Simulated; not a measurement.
## Run report: C41O, single-point calculation (part 2 of 2)

Continued. System: C41O (slab, 42 atoms in the cell). Method: DFT PBE+D3(BJ), scalar-relativistic, plane waves, PAW, PAW set soft_1, no spin polarisation; cutoff 420 eV, 4×4×1 k-mesh, Gaussian smearing of 0.05 eV. The structure derives from an entry of the Crystallography Open Database.

### Output, continued
```
--- Forces (eV/Å), atoms counted from 1 ---
  atom   1  C     -2.58775315     6.09323238     1.14124645
  atom   2  C     -2.58589595     6.09239126     1.14163255
  atom   3  C     -2.58557805     6.09275018     1.14140010
  atom   4  C     -2.58743031     6.09216835     1.14151573
  atom   5  C      2.58767416    -6.09334437     1.14129674
  atom   6  C      2.58572612    -6.09241671     1.14166226
  atom   7  C      2.58568826    -6.09286966     1.14152354
  atom   8  C      2.58747202    -6.09200002     1.14138898
  atom   9  C     -0.16130803     0.37831819    -1.15224434
  atom  10  C     -0.16106777     0.37886297    -1.15337790
  atom  11  C     -0.16117754     0.37885607    -1.15264450
  atom  12  C     -0.16182114     0.37798435    -1.15290868
  atom  13  C      0.16187278    -0.37730868    -1.15245345
  atom  14  C      0.16130591    -0.37882821    -1.15314702
  atom  15  C      0.16067899    -0.37856745    -1.15290328
  atom  16  C      0.16164756    -0.37864926    -1.15263442
  atom  17  C     -0.00222838    -0.00666710     0.00997624
  atom  18  C     -0.00342217    -0.00488311     0.01253141
  atom  19  C     -0.00291999    -0.00620788     0.01199249
  atom  20  C     -0.00373307    -0.00486208     0.01211078
  atom  21  C      0.00420390     0.00491305     0.01059056
  atom  22  C      0.00327523     0.00506660     0.01262227
  atom  23  C      0.00330249     0.00469209     0.01231722
  atom  24  C      0.00263572     0.00644344     0.01169626
  atom  25  C      0.00727554     0.00309352    -0.00162910
  atom  26  C      0.00420507     0.00440225    -0.01226802
  atom  27  C      0.00320170     0.00577773    -0.00555506
  atom  28  C      0.00735768     0.00172235    -0.01179915
  atom  29  C     -0.00960075     0.00209690    -0.00901804
  atom  30  C     -0.00477823    -0.00555811    -0.01081962
  atom  31  C     -0.00502369    -0.00161557    -0.01194941
  atom  32  C     -0.00565315    -0.00665735    -0.00426455
  atom  33  C      0.00891675    -0.00490462     0.01773392
  atom  34  C      0.00864661    -0.00929167     0.01197107
  atom  35  C      0.00587905    -0.00736487     0.01856441
  atom  36  C      0.00770692    -0.00286850     0.00667454
  atom  37  C     -0.00916201    -0.00152486     0.00239885
  atom  38  C     -0.00790964     0.00897480     0.01349717
  atom  39  C     -0.00641314     0.00524126     0.00826276
  atom  40  C     -0.00983501     0.00503066     0.01943287
  atom  41  O      0.00456968     0.00522438     1.53090749
  atom  42  C     -0.00052592    -0.00086769    -1.56492434
  max |Σ_I F_I| component: 4.06e-4 eV/Å
--- Band table (eV; the first three rows and the last of 10) ---
  k-point 0: bands = ["-26.0657", "-21.3231", "-21.0432", "-19.9483", "-19.8235", "-19.6932", "-19.5643", "-19.4731", "-19.2162", "-18.2198", "-18.1029", "-17.8188", "-17.6981", "-16.7591", "-16.5640", "-16.0099", "-15.9739", "-15.9065", "-15.8593", "-15.3303", "-15.3049", "-14.4173", "-14.3964", "-14.2670", "-14.1752", "-13.9048", "-13.8182", "-12.6016", "-12.5417", "-11.3520", "-11.3308", "-11.2736", "-11.2691", "-11.1815", "-11.1096", "-11.1011", "-10.5927", "-10.5656", "-10.1636", "-10.1423", "-10.0501", "-9.6846", "-9.6300", "-8.9224", "-8.9215", "-8.7352", "-8.7005", "-8.6989", "-8.6891", "-8.6508", "-8.6039", "-8.1926", "-8.1450", "-7.9612", "-7.8394", "-7.8124", "-7.8041", "-7.7769", "-7.7195", "-7.3884", "-7.3026", "-7.1058", "-6.9789", "-6.4290", "-6.2850", "-6.1195", "-6.1075", "-5.4838", "-5.3378", "-5.3356", "-4.8251", "-4.7360", "-4.6595", "-4.6169", "-4.3463", "-4.0627", "-3.9727", "-3.9266", "-3.8783", "-3.6635", "-3.4894", "-3.4202", "-3.3585", "-2.7610", "-2.5852", "-2.5168", "-1.9765", "-1.9140", "-1.8242", "-1.6176", "-1.4700", "-1.3251", "-1.3070", "-0.8509", "-0.6641", "-0.4998", "-0.3499", "0.0684", "0.7603", "0.7722", "0.8002", "1.2825", "1.4075", "1.8446", "1.9229", "2.3929", "2.4941", "2.9482", "3.0182", "3.2190", "3.5588", "4.0046", "4.1414", "4.2037", "4.4120", "4.6389", "4.6560", "4.7005", "4.8674", "4.9605", "5.1726", "5.2544", "5.3943", "5.4968", "5.6008", "5.6118", "5.7067"]
  k-point 1: bands = ["-26.0657", "-21.2280", "-20.9593", "-20.4789", "-20.2929", "-19.3838", "-19.1378", "-19.0315", "-18.9570", "-18.6168", "-18.4572", "-17.2534", "-17.1854", "-16.9843", "-16.9712", "-16.5743", "-16.4237", "-16.0864", "-15.9515", "-15.3357", "-15.3349", "-14.2974", "-14.2156", "-13.6437", "-13.5833", "-13.4762", "-13.4707", "-12.7740", "-12.7129", "-12.1113", "-12.0790", "-11.2511", "-11.1860", "-11.1760", "-11.0169", "-10.9829", "-10.4232", "-10.3952", "-10.3626", "-10.3422", "-9.9110", "-9.3267", "-9.2949", "-9.2300", "-9.2279", "-9.1316", "-9.1245", "-8.8208", "-8.6990", "-8.6979", "-8.3602", "-8.3020", "-8.1263", "-8.0171", "-7.7317", "-7.7082", "-7.5673", "-7.5654", "-7.5546", "-7.3511", "-7.3078", "-7.0471", "-6.7310", "-6.3719", "-6.3534", "-6.1098", "-5.8636", "-5.3124", "-5.2683", "-4.8545", "-4.8094", "-4.7375", "-4.7184", "-4.6168", "-4.5721", "-4.4260", "-4.1418", "-3.9949", "-3.9261", "-3.8625", "-3.6560", "-3.6171", "-3.4947", "-3.0443", "-2.8984", "-2.4797", "-2.3887", "-1.6098", "-1.6046", "-1.4950", "-1.4583", "-0.8761", "-0.8380", "-0.6753", "-0.5695", "-0.2229", "0.0899", "0.3030", "0.7510", "0.7730", "0.8293", "0.8336", "1.2270", "1.3233", "1.6463", "2.5539", "2.6690", "2.9095", "3.1392", "3.2352", "3.3716", "3.4765", "3.7034", "3.7321", "4.3608", "4.5529", "4.6391", "4.7115", "4.8847", "4.9096", "5.1156", "5.1290", "5.1897", "5.4180", "5.5734", "5.6627", "5.7139"]
  k-point 2: bands = ["-26.0657", "-20.9447", "-20.9438", "-20.7085", "-20.7076", "-19.1241", "-19.1230", "-18.9115", "-18.9104", "-17.9943", "-17.9941", "-17.9873", "-17.9870", "-16.6167", "-16.6153", "-16.5274", "-16.5261", "-16.0973", "-16.0971", "-15.9975", "-15.9975", "-13.3491", "-13.3481", "-13.3407", "-13.3394", "-12.9164", "-12.9157", "-12.8908", "-12.8899", "-12.5000", "-12.4999", "-12.4375", "-12.4374", "-11.1836", "-10.3095", "-10.3090", "-10.2716", "-10.2710", "-9.9968", "-9.9954", "-9.9813", "-9.9796", "-9.4982", "-9.4973", "-9.3558", "-9.3555", "-9.3507", "-9.3501", "-8.6991", "-8.6982", "-7.9224", "-7.9216", "-7.8596", "-7.8589", "-7.8339", "-7.8331", "-7.6364", "-7.6351", "-7.3655", "-7.3654", "-7.3646", "-7.3645", "-6.2000", "-6.1988", "-6.1094", "-5.4773", "-5.4770", "-5.4731", "-5.4730", "-5.0993", "-5.0973", "-4.8445", "-4.8341", "-4.6015", "-4.5974", "-4.2023", "-4.2008", "-4.0270", "-4.0270", "-3.8792", "-3.8787", "-3.5862", "-3.5859", "-3.5791", "-3.5790", "-1.9799", "-1.9793", "-1.9549", "-1.9533", "-1.0998", "-1.0938", "-1.0745", "-1.0724", "-0.0594", "-0.0575", "0.2718", "0.2724", "0.7461", "0.7728", "0.8963", "0.8975", "0.9177", "0.9189", "1.2776", "1.2783", "1.5554", "1.5567", "2.9675", "3.0365", "3.6725", "3.7053", "3.7700", "3.9157", "4.1267", "4.1584", "4.1746", "4.1830", "4.2158", "4.2268", "4.8103", "4.8719", "4.8931", "5.1020", "5.5978", "5.7156", "5.8216", "5.9039"]
  k-point 9: bands = ["-26.0657", "-20.8965", "-20.8955", "-20.7610", "-20.7599", "-19.0779", "-19.0766", "-18.9619", "-18.9605", "-18.0935", "-18.0933", "-17.8828", "-17.8826", "-16.6065", "-16.6050", "-16.5476", "-16.5457", "-16.0676", "-16.0675", "-16.0166", "-16.0162", "-13.3599", "-13.3585", "-13.3319", "-13.3304", "-12.9416", "-12.9406", "-12.8616", "-12.8607", "-12.4916", "-12.4915", "-12.4440", "-12.4438", "-11.1836", "-10.3074", "-10.3067", "-10.2792", "-10.2788", "-9.9896", "-9.9885", "-9.9882", "-9.9855", "-9.3658", "-9.3652", "-9.3383", "-9.3378", "-9.2001", "-9.1990", "-8.6996", "-8.6981", "-8.3051", "-8.3042", "-7.8464", "-7.8459", "-7.8452", "-7.8438", "-7.3710", "-7.3709", "-7.3639", "-7.3634", "-7.3469", "-7.3459", "-6.5720", "-6.5705", "-6.1520", "-6.1515", "-6.1085", "-4.8727", "-4.8713", "-4.8564", "-4.8479", "-4.6726", "-4.6703", "-4.6516", "-4.6510", "-4.5693", "-4.5659", "-4.1400", "-4.1399", "-3.7644", "-3.7640", "-3.6682", "-3.6680", "-3.3174", "-3.3172", "-2.0822", "-2.0805", "-1.8617", "-1.8610", "-1.1977", "-1.1905", "-0.9912", "-0.9892", "-0.0722", "-0.0710", "0.3695", "0.3699", "0.6583", "0.6605", "0.7413", "0.7603", "0.9541", "0.9545", "1.5621", "1.5627", "1.6599", "1.6602", "3.1728", "3.3440", "3.7450", "3.7461", "4.0183", "4.1112", "4.1675", "4.3532", "4.3675", "4.4147", "4.6199", "4.6325", "4.7324", "4.7421", "5.0864", "5.1301", "5.1931", "5.1968", "5.3809", "5.3820"]
```

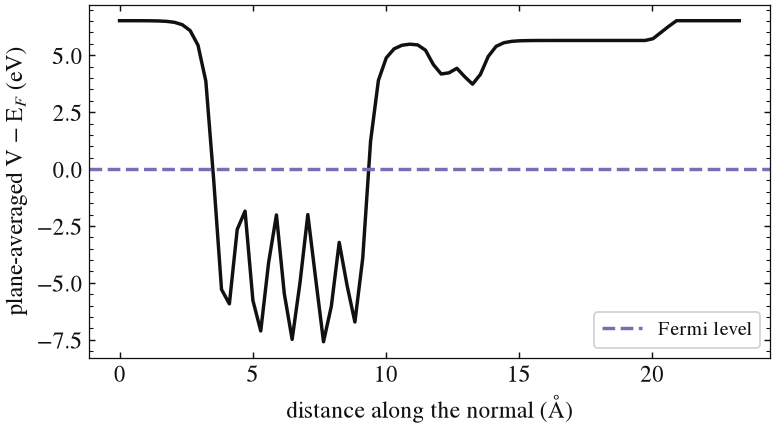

Fig. 1: Plane average of the electrostatic potential energy of an electron across the cell, from the Fermi level. The vacuum level lies 5.65 eV above the Fermi level on the upper side and 6.52 eV on the lower.

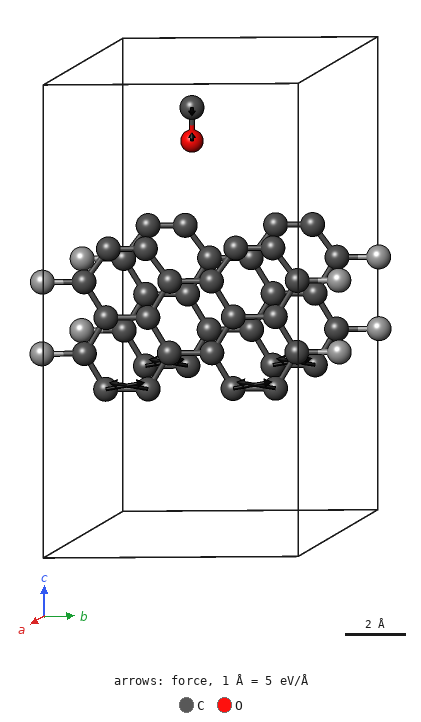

Fig. 2: Forces on the atoms as black arrows (ball-and-stick view of the cell of the calculation, with the vacuum cut short, seen slightly off an axis; neighbours outside the cell are drawn fainter); the smallest are left out. The largest act on C1, C2, C3, C4, C5, C6 and 2 more (6.72 eV/Å). Atoms are counted from 1 in the order of the input and aren't labelled in the picture. The geometry is not a stationary point of this energy.

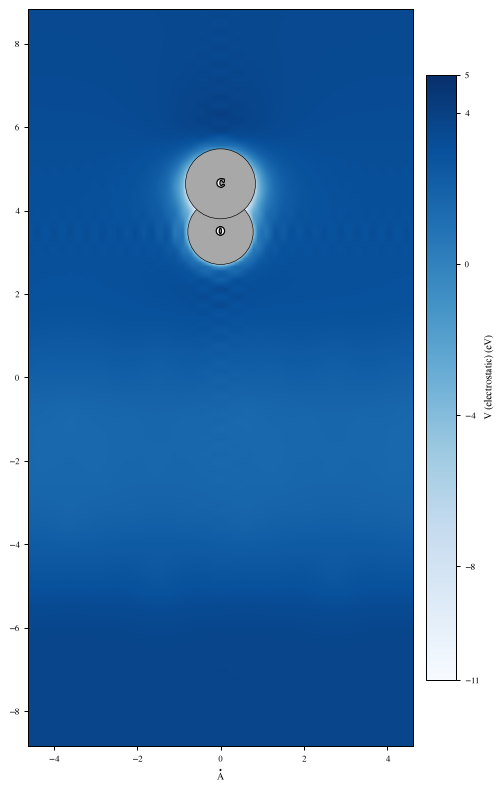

Fig. 3: Electrostatic potential energy of an electron on the (100) plane of the calculation cell, a cut from vacuum to vacuum. Grey discs, where drawn, cover atomic cores. In a PAW calculation such maps are meaningful between the atoms, not at the nuclei.

A run of the PBE+D3(BJ) single point behind this (42 atoms in its input) took 62 s on 4 threads of Intel Xeon Platinum 8259CL (Skylake/Cascade Lake), with a peak memory of 3.8 GiB. The command was `dft run input.yaml --threads 4 --pin off --max-ram 12288MiB --backend cpu --events-out ev --progress --plain --runs-dir out`. The host was shared with other jobs. The program was a development build.
